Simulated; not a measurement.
**Single-point calculation, with input and output: Zr₈SeO₁₅**

- system: Zr₈SeO₁₅ (defect cell, 24 atoms in the cell)
- method: DFT, RPBE, plane waves, PAW, no spin polarisation

The structure derives from a Materials Project entry. Figures and captions count atoms from 1; the log counts them from 0 in places.

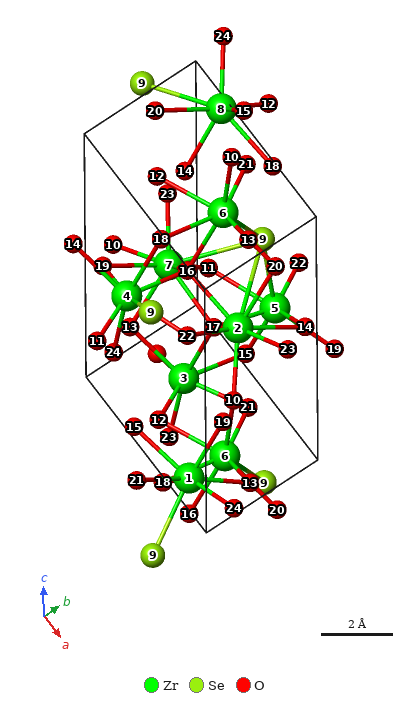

**Figure 1.** The structure as given in the input (ball-and-stick view of the cell of the calculation, seen slightly off an axis; bonded neighbours outside the cell are drawn too; atoms are numbered from 1 in the order of the input). An atom can appear more than once, as a periodic image.

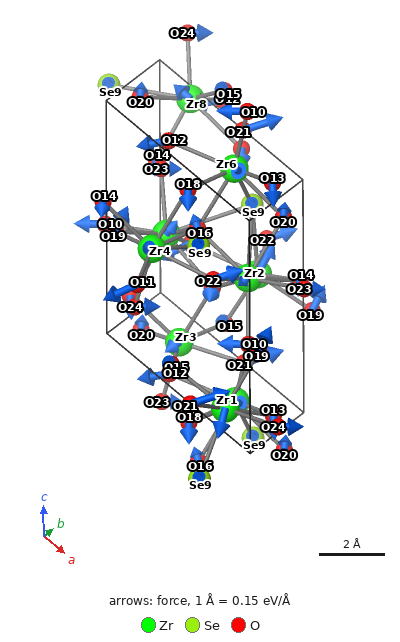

**Figure 2.** Forces on the atoms as blue arrows (ball-and-stick view of the cell of the calculation, seen slightly off an axis; bonded neighbours outside the cell are drawn too; atoms are numbered from 1 in the order of the input). The largest act on O21 (0.20 eV/Å); O11 (0.19 eV/Å); Zr5 (0.17 eV/Å); O12, O22 (0.16 eV/Å), among others. The geometry is not a stationary point of this energy.

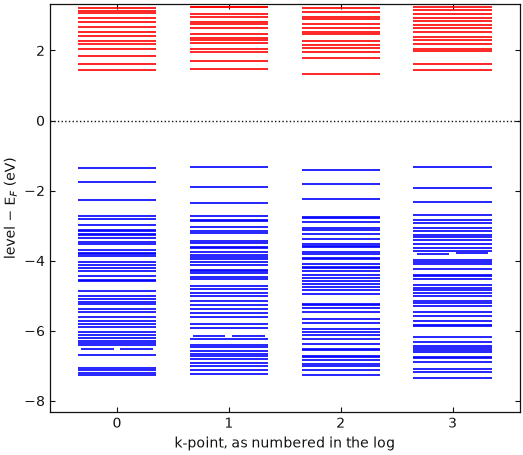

**Figure 3.** Kohn–Sham levels near the Fermi level (dotted) at the few k-points that the log prints; levels within 0.02 eV of each other stand side by side. Among these points the highest filled and lowest empty levels are 2.65 eV apart, which is the gap on the mesh.

These pictures come from the run below.

Input:
```yaml
crystal:
  lattice:
    - [4.2511902076, 0.0, 5.2149596092]
    - [-5.128211332, 5.2112573427, 0.0073772858]
    - [-5.128211332, -5.2112573427, 0.0073772858]
  atoms:
    - { symbol: Zr, position: [0.8063074437, 0.0554251644, 0.0844697718] }
    - { symbol: Zr, position: [0.7959022967, 0.5129542212, 0.5582315585] }
    - { symbol: Zr, position: [0.2978913899, 0.5550335324, 0.0184024466] }
    - { symbol: Zr, position: [0.2970815318, 0.0528039843, 0.5080191761] }
    - { symbol: Zr, position: [0.7034568789, 0.9423777432, 0.4520669003] }
    - { symbol: Zr, position: [0.7211415426, 0.4664877694, 0.9981313457] }
    - { symbol: Zr, position: [0.2285902457, 0.5027817701, 0.4569352223] }
    - { symbol: Zr, position: [0.2171997263, 0.9933111583, 0.9449623967] }
    - { symbol: Se, position: [0.7078860578, 0.8311818163, 0.7705247301] }
    - { symbol: O, position: [0.8264888434, 0.4351464902, 0.3030636947] }
    - { symbol: O, position: [0.2902652305, 0.7922748147, 0.3965301373] }
    - { symbol: O, position: [0.3228873067, 0.3033096822, 0.9406665439] }
    - { symbol: O, position: [0.0240827133, 0.37002787, 0.1100184216] }
    - { symbol: O, position: [0.0264760764, 0.8673167339, 0.6037690814] }
    - { symbol: O, position: [0.4845700835, 0.909881341, 0.1330681799] }
    - { symbol: O, position: [0.4917190598, 0.3887033576, 0.6364196198] }
    - { symbol: O, position: [0.5151509573, 0.5951077814, 0.3557587571] }
    - { symbol: O, position: [0.5263906868, 0.1197514314, 0.8681310355] }
    - { symbol: O, position: [1.0040564501, 0.1523109521, 0.4135840097] }
    - { symbol: O, position: [1.0002901894, 0.6345321554, 0.9051758833] }
    - { symbol: O, position: [0.6914038738, 0.7098500413, 0.1048471799] }
    - { symbol: O, position: [0.6748226432, 0.1895619861, 0.5458508927] }
    - { symbol: O, position: [0.1749957154, 0.5531798078, 0.700486724] }
    - { symbol: O, position: [0.1709430571, 0.0666883954, 0.1908862913] }
  host:
    lattice:
      - [5.128211332, 0.0, -0.0073772858]
      - [0.0, 5.2112573427, 0.0]
      - [-0.8770211244, 0.0, 5.222336895]
    atoms:
      - { symbol: Zr, position: [0.7228106425, 0.9567564907, 0.7906128987] }
      - { symbol: Zr, position: [0.7228106425, 0.5432435093, 0.2906128987] }
      - { symbol: Zr, position: [0.2771893575, 0.4567564907, 0.7093871013] }
      - { symbol: Zr, position: [0.2771893575, 0.0432435093, 0.2093871013] }
      - { symbol: O, position: [0.0700263092, 0.1634336926, 0.8412523192] }
      - { symbol: O, position: [0.0700263092, 0.3365663074, 0.3412523192] }
      - { symbol: O, position: [0.5513853935, 0.2577270975, 0.0203441721] }
      - { symbol: O, position: [0.4486146065, 0.7577270975, 0.4796558279] }
      - { symbol: O, position: [0.5513853935, 0.2422729025, 0.5203441721] }
      - { symbol: O, position: [0.4486146065, 0.7422729025, 0.9796558279] }
      - { symbol: O, position: [0.9299736908, 0.6634336926, 0.6587476808] }
      - { symbol: O, position: [0.9299736908, 0.8365663074, 0.1587476808] }
basis:
  xc_grid: 2
kpoints:
  mp_grid: { grid: [2, 2, 2], shift: [0.5, 0.5, 0.5] }
hamiltonian:
  xc: rpbe
scf:
  occupations: { method: gaussian, width: 0.02 }
  mixing: { preconditioner: none }
output:
  forces: true
  eigenvalues: true
```

Launch command:
```bash
dft run input.yaml --threads 8 --pin off --max-ram 16384MiB --backend cpu --events-out ev --progress --plain --runs-dir out
```

What the program printed:
```
Engine: dft, aarch64-unknown-linux-gnu
Pseudopotentials: kind: paw
Pseudopotential: Zr, paw, valence charge 12, recommended cutoff 420 eV (normal), Zr.paw
Pseudopotential: Se, paw, valence charge 16, recommended cutoff 420 eV (normal), Se.paw
Pseudopotential: O, paw, valence charge 6, recommended cutoff 420 eV (normal), O.paw
Functional definition: RPBE
  parameter kappa = 0.804
  parameter beta = 0.06672455060314922
  exchange = rpbe_x(kappa = kappa, mu = beta*pi^2/3)
  correlation = pbe_c(beta = beta)
Crystal: 24 atoms, lattice volume = 279.061 Å³
Basis set: ecut = 420 eV, 5467 PW (Γ), exchange–correlation on 90×100×100 points (8 copies of the dense FFT grid, shifted against one another)
Bands: 125, of which v1, the nominal top of the filled ones, is band 101 counted from 1 (100 counted from 0)
Symmetry: 1 space group operations
Space group: P1 (ITA 1), of the structure as read, at distance tolerance 6.5e-5 Å
k-points: 4 of 8 (time reversal used)
Non-local potential: Zr, projectors of the file, l = 0: 3, l = 1: 2, l = 2: 2, l = 3: 2
Non-local potential: Se, projectors of the file, l = 0: 2, l = 1: 2, l = 2: 3, l = 3: 1
Non-local potential: O, projectors of the file, l = 0: 2, l = 1: 2, l = 2: 1
PAW form: soft (Blöchl's): semilocal exchange-correlation on the pseudo side does not see the compensation charge
PAW frozen core: Zr, regenerated for the run's functional, and the local potential with it (the file was generated under x = pbe(κ = 0.804, μ = 0.2195149727645171), c = pbe(β = 0.06672455060314922))
PAW frozen core: Se, regenerated for the run's functional, and the local potential with it (the file was generated under x = pbe(κ = 0.804, μ = 0.2195149727645171), c = pbe(β = 0.06672455060314922))
PAW frozen core: O, regenerated for the run's functional, and the local potential with it (the file was generated under x = pbe(κ = 0.804, μ = 0.2195149727645171), c = pbe(β = 0.06672455060314922))
PAW one-centre angular grid: Zr, 590 points (default); XC on 64 Gauss nodes
PAW one-centre angular grid: Se, 590 points (default); XC on 64 Gauss nodes
PAW one-centre angular grid: O, 110 points (default); XC on 64 Gauss nodes
Initial density: superposition of atomic densities (neutral atoms: chi_scale 0, normalization atom), corrected by the library's trained network
Initial wavefunctions: pseudopotential atomic-orbital guess
Functional: x = rpbe, c = pbe(β = 0.06672455060314922)
SCF iter   1: F=—  HF=-47574.955805 eV  |F-HF|=—  |Δ(HF+E_count)|=         —  Δρ=5.87e-3  dr2=9.05e-2  ethr=1.77e-3  ⟨swp⟩=5.2  Hψ=1821  notcnv=0  defer=39
SCF iter   2: F=—  HF=-47574.958288 eV  |F-HF|=—  |Δ(HF+E_count)|=   2.48e-3  Δρ=4.73e-3  dr2=6.02e-2  ethr=4.48e-5  ⟨swp⟩=3.0  Hψ=839  notcnv=0  defer=71
SCF iter   3: F=—  HF=-47574.947414 eV  |F-HF|=—  |Δ(HF+E_count)|=   1.09e-2  Δρ=2.07e-3  dr2=5.78e-3  ethr=2.98e-5  ⟨swp⟩=3.0  Hψ=678  notcnv=0  defer=39
automatic band count: iteration 3 solves 117 bands in place of 125: the levels show a gap, and the empty bands left out lie too high to hold charge; the band table lists the bands solved (type scf.n_extra_bands for more)
SCF iter   4: F=—  HF=-47574.949870 eV  |F-HF|=—  |Δ(HF+E_count)|=   2.46e-3  Δρ=9.94e-4  dr2=2.39e-3  ethr=2.86e-6  ⟨swp⟩=2.0  Hψ=664  notcnv=0  defer=39
SCF iter   5: F=—  HF=-47574.949883 eV  |F-HF|=—  |Δ(HF+E_count)|=   1.35e-5  Δρ=2.58e-4  dr2=9.47e-5  ethr=1.18e-6  ⟨swp⟩=2.0  Hψ=636  notcnv=0  defer=39
SCF iter   6: F=—  HF=-47574.949953 eV  |F-HF|=—  |Δ(HF+E_count)|=   6.96e-5  Δρ=1.07e-4  dr2=1.55e-5  ethr=4.69e-8  ⟨swp⟩=2.0  Hψ=724  notcnv=0  defer=39
SCF iter   7: F=—  HF=-47574.949964 eV  |F-HF|=—  |Δ(HF+E_count)|=   1.15e-5  Δρ=4.46e-5  dr2=2.81e-6  ethr=7.69e-9  ⟨swp⟩=2.0  Hψ=685  notcnv=0  defer=39
SCF iter   8: F=—  HF=-47574.949967 eV  |F-HF|=—  |Δ(HF+E_count)|=   2.66e-6  Δρ=1.89e-5  dr2=6.17e-7  ethr=1.39e-9  ⟨swp⟩=2.5  Hψ=743  notcnv=0  defer=39
SCF iter   9: F=-47574.949967 eV  HF=-47574.949967 eV  |F-HF|=9.67e-8  |Δ(HF+E_count)|=   4.07e-7  Δρ=7.30e-6  dr2=7.02e-8  ethr=4.95e-11  ⟨swp⟩=10.0  Hψ=2269  notcnv=0
SCF 1 converged in 9 iterations: F = -47574.949967 eV  dr2 = 7.02e-8
  greatest PAW one-centre occupation: 1.000 electrons in one spin orbital (limit 2), on the Se atom at site 8 (counted from 0), in its partial waves of l = 2
SCF converged after 9 iterations
Free energy (F): -47574.949967 eV
Harris-Foulkes:  -47574.949967 eV  (|F-HF|=9.67e-8)
Internal energy: -47574.949967 eV  (E = F + TS)
E sigma→0 (E₀):  -47574.949967 eV
Fermi energy:    13.931498 eV
--- Per-component energies (eV) ---
  E_band       = -846.462407
  E_kinetic    = 5475.410962
  E_local      = -11540.612416  (includes V_loc(G=0)·N_el)
  E_nonlocal   = 707.263104
  E_hartree    = 4258.838251
  E_xc         = -2541.467609
  E_vxc        = -3079.314996  (∫ρ·V_xc dr)
  E_paw        = -27981.819933  (= ΣΔE_a)
  E_vpaw       = -926.917383  (= ΣTr[D̂ρ^β])
  E_aug_tail   = 0.036364  (compensation charges beyond the density's cutoff)
  E_ewald      = -15951.389554
  E_core_change = -1.209137  (= ΣΔE_core)
  E_smearing   = -0.000000  (= −TS)
  E_closure    = 0.000000  (closes the sum)
  Σ components = -47574.949967   (vs F -47574.949967, Δ=0.00e0)
--- Forces (eV/Å), atoms counted from 1 ---
  atom   1  Zr     0.14132142     0.04570092    -0.02092017
  atom   2  Zr     0.02548661     0.02859732    -0.04780920
  atom   3  Zr     0.06802611    -0.01296491    -0.05639569
  atom   4  Zr     0.03524748    -0.06633758    -0.01660574
  atom   5  Zr    -0.12718828    -0.08475712     0.07228897
  atom   6  Zr    -0.03344717     0.09386407     0.02914622
  atom   7  Zr    -0.04006662    -0.05660508     0.05600657
  atom   8  Zr    -0.06841883    -0.01269818    -0.09013492
  atom   9  Se    -0.05053816     0.03083628    -0.01941746
  atom  10  O      0.02629109    -0.03416162    -0.14064465
  atom  11  O      0.04737151     0.07050063    -0.16614082
  atom  12  O      0.01586084     0.03464506    -0.15866493
  atom  13  O      0.10603632     0.04685799     0.01534435
  atom  14  O      0.08962914     0.00208241     0.00532517
  atom  15  O     -0.05102945     0.03500866    -0.04804101
  atom  16  O     -0.06059316    -0.03072531    -0.02635815
  atom  17  O      0.10290758    -0.03442361     0.00733563
  atom  18  O      0.11270990     0.01668074     0.01588788
  atom  19  O     -0.12931248    -0.02491974     0.04355272
  atom  20  O     -0.07611799    -0.01435127    -0.00243912
  atom  21  O     -0.05635560    -0.03748048     0.18889932
  atom  22  O     -0.03399642    -0.04354932     0.14901592
  atom  23  O     -0.01308999     0.01370943     0.09723923
  atom  24  O     -0.03073292     0.03449652     0.11346361
  max |Σ_I F_I| component: 6.63e-5 eV/Å
--- Band table (eV) ---
  k-point 0: bands = ["-36.0937", "-36.0280", "-35.9902", "-35.9179", "-35.8816", "-35.8401", "-35.8078", "-35.7764", "-33.2842", "-33.2819", "-33.2471", "-33.2269", "-33.2193", "-14.6254", "-14.5545", "-14.5169", "-14.4594", "-14.4096", "-14.3835", "-14.3589", "-14.3169", "-14.2908", "-14.2696", "-14.2374", "-14.2171", "-14.0734", "-14.0599", "-14.0349", "-14.0072", "-13.9411", "-13.9280", "-13.9068", "-13.8890", "-13.8622", "-13.8474", "-13.8266", "-13.8088", "-5.7045", "-5.4415", "-5.3890", "-5.1989", "-5.1245", "-4.9497", "-4.8718", "-4.7856", "-4.5045", "-4.4409", "-4.3935", "-4.3134", "-4.2186", "-4.1408", "-4.0969", "0.6103", "6.6566", "6.7298", "6.8158", "6.8715", "7.2343", "7.3994", "7.4149", "7.5371", "7.5722", "7.6305", "7.7225", "7.8139", "7.8810", "8.0269", "8.1112", "8.2159", "8.3179", "8.4612", "8.5461", "8.6869", "8.7493", "8.8335", "8.9128", "9.0778", "9.3404", "9.3856", "9.5029", "9.6243", "9.7353", "9.7980", "9.8988", "10.0596", "10.1114", "10.1639", "10.2363", "10.4180", "10.4735", "10.5740", "10.6617", "10.6909", "10.7718", "10.8086", "10.9424", "11.1194", "11.2109", "11.6561", "12.1849", "12.5687", "15.3752", "15.5498", "15.7837", "15.9700", "16.1284", "16.2112", "16.3592", "16.4581", "16.6143", "16.7569", "16.8731", "17.0097", "17.0483", "17.1362", "17.2783", "17.3466"]
  k-point 1: bands = ["-36.0939", "-36.0284", "-35.9902", "-35.9180", "-35.8808", "-35.8400", "-35.8078", "-35.7765", "-33.2842", "-33.2819", "-33.2471", "-33.2269", "-33.2193", "-14.6609", "-14.5746", "-14.5433", "-14.5148", "-14.4749", "-14.4461", "-14.3908", "-14.3125", "-14.2661", "-14.2052", "-14.1473", "-14.1206", "-14.0637", "-14.0447", "-14.0228", "-13.9971", "-13.9561", "-13.9409", "-13.9056", "-13.8752", "-13.8580", "-13.8362", "-13.8315", "-13.8036", "-5.8361", "-5.5918", "-5.4660", "-5.0843", "-5.0350", "-4.9665", "-4.9261", "-4.8718", "-4.4906", "-4.4241", "-4.3170", "-4.2666", "-4.1753", "-4.1105", "-4.0355", "0.6218", "6.7052", "6.8142", "6.9265", "7.0082", "7.1127", "7.2055", "7.2769", "7.3590", "7.4577", "7.5125", "7.6808", "7.7789", "7.7897", "8.0185", "8.1187", "8.3145", "8.4411", "8.5608", "8.6569", "8.7760", "8.9197", "9.0171", "9.1250", "9.2191", "9.4111", "9.4733", "9.5867", "9.6321", "9.6710", "9.8038", "9.8935", "9.9820", "10.0282", "10.0869", "10.1864", "10.2857", "10.3169", "10.4310", "10.5042", "10.7272", "10.7874", "10.9043", "11.0496", "11.1021", "11.2069", "11.5780", "12.0292", "12.5989", "15.4054", "15.6386", "15.8783", "15.9850", "16.1587", "16.2312", "16.2930", "16.4005", "16.5666", "16.6806", "16.7513", "16.8892", "16.9793", "17.1635", "17.1868", "17.4026"]
  k-point 2: bands = ["-36.0942", "-36.0274", "-35.9906", "-35.9177", "-35.8838", "-35.8349", "-35.8106", "-35.7764", "-33.2842", "-33.2819", "-33.2471", "-33.2269", "-33.2193", "-14.6551", "-14.6026", "-14.5672", "-14.5083", "-14.4641", "-14.4431", "-14.3880", "-14.2845", "-14.2478", "-14.2127", "-14.1584", "-14.1157", "-14.0824", "-14.0609", "-13.9893", "-13.9696", "-13.9511", "-13.9306", "-13.9099", "-13.9051", "-13.8757", "-13.8549", "-13.8198", "-13.7937", "-5.8843", "-5.6287", "-5.3537", "-5.2275", "-5.0581", "-4.9382", "-4.8823", "-4.8440", "-4.4413", "-4.3825", "-4.3563", "-4.2503", "-4.2190", "-4.1025", "-4.0136", "0.6086", "6.6781", "6.8090", "6.9119", "6.9941", "7.1014", "7.1715", "7.2144", "7.3769", "7.4227", "7.5382", "7.6807", "7.8135", "7.8854", "7.9847", "8.1564", "8.2621", "8.4747", "8.5846", "8.6700", "8.7066", "8.9692", "9.0980", "9.1747", "9.2527", "9.3374", "9.4280", "9.5337", "9.6325", "9.7199", "9.7475", "9.8489", "9.9642", "9.9956", "10.1344", "10.1900", "10.3210", "10.3516", "10.4032", "10.5376", "10.7021", "10.7960", "10.8719", "11.0336", "11.1432", "11.1805", "11.7050", "12.1057", "12.5259", "15.2581", "15.7170", "15.8825", "15.9978", "16.0787", "16.2118", "16.4129", "16.4618", "16.5773", "16.6823", "16.8335", "16.8738", "17.0420", "17.1413", "17.2551", "17.3109"]
  k-point 3: bands = ["-36.0945", "-36.0278", "-35.9906", "-35.9178", "-35.8830", "-35.8349", "-35.8104", "-35.7766", "-33.2842", "-33.2819", "-33.2471", "-33.2269", "-33.2193", "-14.6819", "-14.6069", "-14.5939", "-14.5552", "-14.5097", "-14.4839", "-14.4387", "-14.2544", "-14.2000", "-14.1519", "-14.1146", "-14.0888", "-14.0746", "-14.0383", "-13.9931", "-13.9742", "-13.9394", "-13.9182", "-13.9101", "-13.8911", "-13.8678", "-13.8530", "-13.8209", "-13.7968", "-6.0272", "-5.6362", "-5.4015", "-5.1975", "-5.0836", "-5.0184", "-4.9312", "-4.8734", "-4.3943", "-4.3465", "-4.2656", "-4.2109", "-4.1325", "-4.0782", "-4.0087", "0.6193", "6.5927", "6.7467", "6.8309", "7.0502", "7.1481", "7.1925", "7.3232", "7.3769", "7.4389", "7.5009", "7.6128", "7.7407", "8.0595", "8.1019", "8.2007", "8.3528", "8.4571", "8.6247", "8.7118", "8.7860", "8.9245", "9.0134", "9.0977", "9.1419", "9.2379", "9.3962", "9.4795", "9.5194", "9.6964", "9.8281", "9.9004", "9.9537", "10.1222", "10.1403", "10.1935", "10.2925", "10.4146", "10.5305", "10.6029", "10.6549", "10.7636", "10.8669", "11.0139", "11.0783", "11.2367", "11.5998", "11.9978", "12.6049", "15.3624", "15.5416", "15.9106", "15.9853", "16.1110", "16.2291", "16.3163", "16.4581", "16.5813", "16.6660", "16.7653", "16.8635", "16.9776", "17.0756", "17.1872", "17.3110"]
```

Key numbers:

| quantity | value |
| --- | --- |
| outcome | converged |
| electrons treated | 202 |
| free energy | −47574.9500 eV |
| Fermi energy | 13.931 eV |
| gap on the k-point mesh | 2.65 eV |
| largest force (length of the vector) | 0.201 eV/Å |
| hardware | 8 threads of Arm Neoverse V1, 24 GiB of memory available, shared host |
| wall time | 3.2 s (CPU time 23 s) |
| peak memory | 0.95 GiB |

Remarks:

Settings chosen away from the usual ones: hamiltonian.xc set to rpbe (from pbesol); scf.mixing.preconditioner set to none; basis.ecutwfc removed.
